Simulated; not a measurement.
## Two runs on TiNb

System: TiNb (Cmmm, 2 atoms in the cell).
Method of the first run: DFT r2SCAN, scalar-relativistic, plane waves, PAW, no spin polarisation.

The structure derives from a Materials Project entry. Text and figures count atoms from 1; the logs count them from 0 in places.

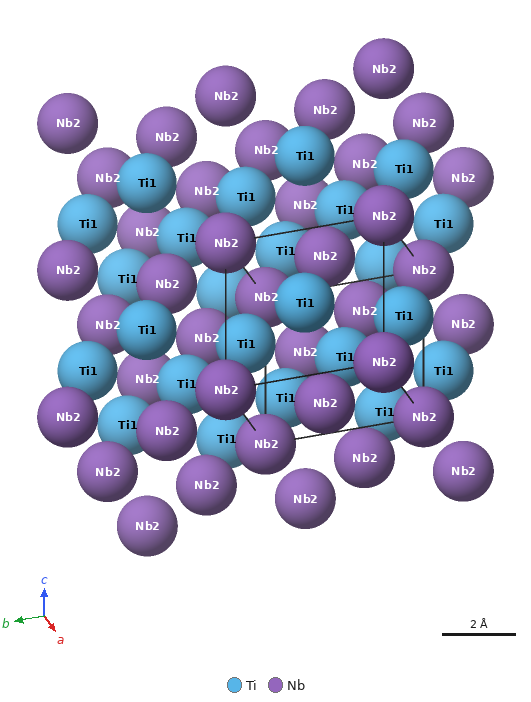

Figure 1. The input geometry (spheres-only view of the cell 2 times as large as that of the calculation, set on its symmetry axes, repeated 2 × 2 × 2, seen at an oblique angle; atoms are numbered from 1 in the order of the input).

## Input file, the first run
```yaml
crystal:
  lattice:
    - [1.64100443, -2.31804545, 0.0]
    - [1.64100443, 2.31804545, 0.0]
    - [0.0, 0.0, 4.64594597]
  atoms:
    - { symbol: Ti, position: [0.5, 0.5, 0.5] }
    - { symbol: Nb, position: [0.0, 0.0, 0.0] }
basis:
  ecutwfc: 500
kpoints:
  mp_grid: { grid: [6, 6, 4] }
hamiltonian:
  xc: r2scan
scf:
  occupations: { method: gaussian, width: 0.1 }
output:
  forces: true
  stress: true
  eigenvalues: true
```

Launched with:
```bash
dft run input.yaml --threads 1 --pin off --max-ram 1331MiB --backend cpu --events-out ev --progress --plain --runs-dir out
```

Hardware: 1 thread of an Arm (aarch64) CPU, shared host.

## Output, shortened to warnings, some set-up lines, iterations and results (the first run)
```
Basis set: ecut = 500 eV, 873 PW (Γ), exchange–correlation on 96×96×144 points (64 copies of the dense FFT grid, shifted against one another)
Symmetry: 8 space group operations
k-points: 39 of 144
Initial density: superposition of atomic densities (neutral atoms: chi_scale 0, normalization atom), corrected by the library's trained network
[...]
SCF iter   1: F=—  HF=-7067.857227 eV  |F-HF|=—  |Δ(HF+E_count)|=         —  Δρ=1.94e-2  dr2=1.91e-1  dr2_τ=1.78e-2  ethr=1.77e-3  ⟨swp⟩=4.9  Hψ=2767  notcnv=0
SCF iter   2: F=—  HF=-7067.871478 eV  |F-HF|=—  |Δ(HF+E_count)|=   1.43e-2  Δρ=1.19e-2  dr2=1.14e-1  dr2_τ=9.46e-3  ethr=7.63e-4  ⟨swp⟩=2.1  Hψ=1178  notcnv=0  defer=10
SCF iter   3: F=—  HF=-7067.876387 eV  |F-HF|=—  |Δ(HF+E_count)|=   4.91e-3  Δρ=1.20e-2  dr2=1.57e-1  dr2_τ=6.02e-3  ethr=4.56e-4  ⟨swp⟩=2.1  Hψ=983  notcnv=0  defer=10
SCF iter   4: F=—  HF=-7067.865342 eV  |F-HF|=—  |Δ(HF+E_count)|=   1.10e-2  Δρ=2.52e-3  dr2=2.21e-3  dr2_τ=1.87e-4  ethr=4.56e-4  ⟨swp⟩=1.9  Hψ=821  notcnv=0  defer=10
SCF iter   5: F=—  HF=-7067.866290 eV  |F-HF|=—  |Δ(HF+E_count)|=   9.48e-4  Δρ=8.87e-4  dr2=2.08e-4  dr2_τ=1.24e-5  ethr=8.82e-6  ⟨swp⟩=1.6  Hψ=904  notcnv=0  defer=10
SCF iter   6: F=—  HF=-7067.866415 eV  |F-HF|=—  |Δ(HF+E_count)|=   1.26e-4  Δρ=1.60e-4  dr2=4.43e-6  dr2_τ=4.11e-7  ethr=8.32e-7  ⟨swp⟩=2.6  Hψ=1004  notcnv=0  defer=10
SCF iter   7: F=—  HF=-7067.866416 eV  |F-HF|=—  |Δ(HF+E_count)|=   1.10e-7  Δρ=2.22e-5  dr2=1.88e-7  dr2_τ=6.37e-9  ethr=1.77e-8  ⟨swp⟩=2.5  Hψ=1072  notcnv=0  defer=10
SCF iter   8: F=-7067.866416 eV  HF=-7067.866416 eV  |F-HF|=1.08e-8  |Δ(HF+E_count)|=   2.68e-8  Δρ=6.53e-6  dr2=1.81e-8  dr2_τ=8.26e-10  ethr=4.00e-10  ⟨swp⟩=5.7  Hψ=2622  …
SCF 1 converged in 8 iterations: F = -7067.866416 eV  dr2 = 1.81e-8
SCF converged after 8 iterations
Free energy (F): -7067.866416 eV
Harris-Foulkes:  -7067.866416 eV  (|F-HF|=1.08e-8)
Internal energy: -7067.844375 eV  (E = F + TS)
E sigma→0 (E₀):  -7067.855396 eV
Entropy (-TS):   -0.022040 eV (-11.020 meV/atom)
Fermi energy:    15.510254 eV
--- Per-component energies (eV) ---
  E_band       = -249.555110
  E_kinetic    = 666.530285
  E_local      = -1500.552741  (includes V_loc(G=0)·N_el)
  E_nonlocal   = 127.120511
  E_hartree    = 545.564542
  E_xc         = -262.402182
  E_vxc        = -369.414636  (∫ρ·V_xc dr)
  E_paw        = -4147.044998  (= ΣΔE_a)
  E_vpaw       = -288.476803  (= ΣTr[D̂ρ^β])
  E_aug_tail   = 0.000098  (compensation charges beyond the density's cutoff)
  E_vtau       = 24.107779  (kinetic-family band-sum trace: ∫τ·v_τ [+ j·A + Jᵃ·Aᵃ] dr)
  E_ewald      = -2496.614003
  E_core_change = -0.445888  (= ΣΔE_core)
  E_smearing   = -0.022040  (= −TS)
  E_closure    = -0.000000  (closes the sum)
  Σ components = -7067.866416   (vs F -7067.866416, Δ=0.00e0)
--- Forces (eV/Å), atoms counted from 1 ---
  atom   1  Ti    -0.00000000     0.00000000     0.00000000
  atom   2  Nb     0.00000000     0.00000000     0.00000000
  max |Σ_I F_I| component: 1.24e-29 eV/Å
--- Stress (GPa, compression-positive) ---
       -0.365595       0.000000       0.000000
        0.000000      -1.371108       0.000000
        0.000000       0.000000      -2.012485
  P = ⅓ Tr σ = -1.2497 GPa (-12.497 kbar)
```

For the second run the input was changed thus:
```diff
-    - [1.64100443, -2.31804545, 0.0]
-    - [1.64100443, 2.31804545, 0.0]
-    - [0.0, 0.0, 4.64594597]
+    - [1.6319721044, -2.3032548589, 0.0]
+    - [1.6319721044, 2.3032548589, 0.0]
+    - [0.0, 0.0, 4.6558701824]
-  mp_grid: { grid: [6, 6, 4] }
+  mp_grid: { grid: [16, 16, 10] }
+  algorithm: density_mixing
```

What does this change do to the results?

With the same functional and potentials, the second run lies 23.2 meV per atom lower (other lines of the input change too). The pressure goes from −1.25 to 0.00 GPa. The volume per atom goes from 17.67 to 17.50 Å³. The number of SCF iterations is the same. The irreducible k-points go from 39 to 438. The plane waves at Γ go from 873 to 865.

## Output, shortened to warnings, some set-up lines, iterations and results (the second run)
```
Basis set: ecut = 500 eV, 865 PW (Γ), exchange–correlation on 96×96×144 points (64 copies of the dense FFT grid, shifted against one another)
Symmetry: 8 space group operations
k-points: 438 of 2560
Initial density: superposition of atomic densities (neutral atoms: chi_scale 0, normalization atom), corrected by the library's trained network
[...]
SCF iter   1: F=—  HF=-7067.902532 eV  |F-HF|=—  |Δ(HF+E_count)|=         —  Δρ=1.87e-2  dr2=1.77e-1  dr2_τ=1.81e-2  ethr=1.77e-3  ⟨swp⟩=5.0  Hψ=31147  notcnv=0
SCF iter   2: F=—  HF=-7067.915955 eV  |F-HF|=—  |Δ(HF+E_count)|=   1.34e-2  Δρ=1.01e-2  dr2=7.51e-2  dr2_τ=7.46e-3  ethr=7.09e-4  ⟨swp⟩=2.3  Hψ=14131  notcnv=0  defer=97
SCF iter   3: F=—  HF=-7067.919384 eV  |F-HF|=—  |Δ(HF+E_count)|=   3.43e-3  Δρ=9.70e-3  dr2=9.79e-2  dr2_τ=4.13e-3  ethr=3.00e-4  ⟨swp⟩=2.1  Hψ=11148  notcnv=0  defer=97
SCF iter   4: F=—  HF=-7067.911926 eV  |F-HF|=—  |Δ(HF+E_count)|=   7.46e-3  Δρ=2.02e-3  dr2=9.68e-4  dr2_τ=1.68e-4  ethr=3.00e-4  ⟨swp⟩=1.9  Hψ=8783  notcnv=0  defer=97
SCF iter   5: F=—  HF=-7067.912674 eV  |F-HF|=—  |Δ(HF+E_count)|=   7.48e-4  Δρ=8.01e-4  dr2=1.24e-4  dr2_τ=1.32e-5  ethr=3.87e-6  ⟨swp⟩=2.6  Hψ=12382  notcnv=0  defer=97
SCF iter   6: F=—  HF=-7067.912796 eV  |F-HF|=—  |Δ(HF+E_count)|=   1.22e-4  Δρ=1.36e-4  dr2=3.00e-6  dr2_τ=3.53e-7  ethr=4.97e-7  ⟨swp⟩=2.6  Hψ=11978  notcnv=0  defer=97
SCF iter   7: F=—  HF=-7067.912797 eV  |F-HF|=—  |Δ(HF+E_count)|=   1.36e-6  Δρ=1.76e-5  dr2=1.86e-7  dr2_τ=3.43e-9  ethr=1.20e-8  ⟨swp⟩=2.0  Hψ=11980  notcnv=0  defer=97
SCF iter   8: F=-7067.912797 eV  HF=-7067.912797 eV  |F-HF|=4.42e-9  |Δ(HF+E_count)|=   5.48e-9  Δρ=4.24e-6  dr2=7.75e-9  dr2_τ=2.77e-10  ethr=4.00e-10  ⟨swp⟩=5.3  Hψ=27196  …
SCF 1 converged in 8 iterations: F = -7067.912797 eV  dr2 = 7.75e-9
SCF converged after 8 iterations
Free energy (F): -7067.912797 eV
Harris-Foulkes:  -7067.912797 eV  (|F-HF|=4.42e-9)
Internal energy: -7067.896607 eV  (E = F + TS)
E sigma→0 (E₀):  -7067.904702 eV
Entropy (-TS):   -0.016191 eV (-8.095 meV/atom)
Fermi energy:    15.685239 eV
--- Per-component energies (eV) ---
  E_band       = -244.876777
  E_kinetic    = 667.219754
  E_local      = -1489.731026  (includes V_loc(G=0)·N_el)
  E_nonlocal   = 127.206104
  E_hartree    = 542.353743
  E_xc         = -262.637751
  E_vxc        = -369.777522  (∫ρ·V_xc dr)
  E_paw        = -4147.140998  (= ΣΔE_a)
  E_vpaw       = -288.637429  (= ΣTr[D̂ρ^β])
  E_aug_tail   = 0.000098  (compensation charges beyond the density's cutoff)
  E_vtau       = 24.134893  (kinetic-family band-sum trace: ∫τ·v_τ [+ j·A + Jᵃ·Aᵃ] dr)
  E_ewald      = -2504.720641
  E_core_change = -0.445888  (= ΣΔE_core)
  E_smearing   = -0.016191  (= −TS)
  E_closure    = 0.000000  (closes the sum)
  Σ components = -7067.912797   (vs F -7067.912797, Δ=0.00e0)
--- Forces (eV/Å), atoms counted from 1 ---
  atom   1  Ti     0.00000000    -0.00000000     0.00000000
  atom   2  Nb     0.00000000     0.00000000     0.00000000
  max |Σ_I F_I| component: 1.41e-29 eV/Å
--- Stress (GPa, compression-positive) ---
        0.007731       0.000000       0.000000
        0.000000      -0.006333      -0.000000
        0.000000      -0.000000      -0.012828
  P = ⅓ Tr σ = -0.0038 GPa (-0.038 kbar)
```

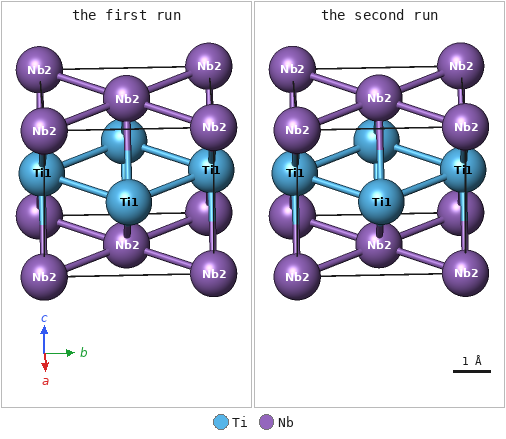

Figure 2. The two input geometries at one scale (ball-and-stick view of the cell 2 times as large as that of the calculation, set on its symmetry axes, seen at an oblique angle). The atoms keep their places relative to the cell (all moves are under 0.005 Å). The drawn cell changes as follows: a 3.282 → 3.264 Å (−0.6 %), b 4.636 → 4.607 Å (−0.6 %), c 4.646 → 4.656 Å (+0.2 %); the volume changes by −1.0 %. Among the contacts that change: Ti1–Ti1 2.840 → 2.823 Å, Nb2–Nb2 2.840 → 2.823 Å.

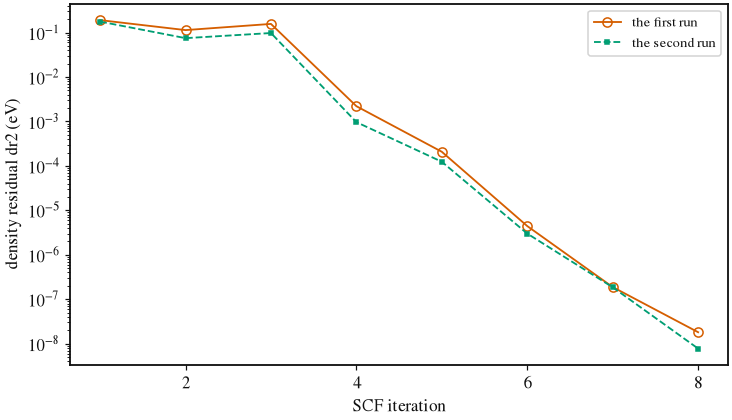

Figure 3. Convergence of the two runs: density residual dr2 against the SCF iteration. The first run takes 8 iterations in all, and the second run takes 8.

## The two runs side by side

| quantity | the first run | the second run |
| --- | --- | --- |
| outcome | converged | converged |
| free energy per atom (eV) | −3533.9332 | −3533.9564 |
| energy per atom, smearing taken to zero (eV) | −3533.9277 | −3533.9524 |
| gap on the mesh (eV) | 0.00 | 0.00 |
| pressure (GPa) | −1.25 | 0.00 |
| volume per atom (Å³) | 17.67 | 17.50 |
| largest force (eV/Å) | 0.000 | 0.000 |
| SCF iterations | 8 | 8 |
| irreducible k-points | 39 | 438 |
| plane waves at Γ | 873 | 865 |
| wall time (shared host) | 4.4 s | 33 s |
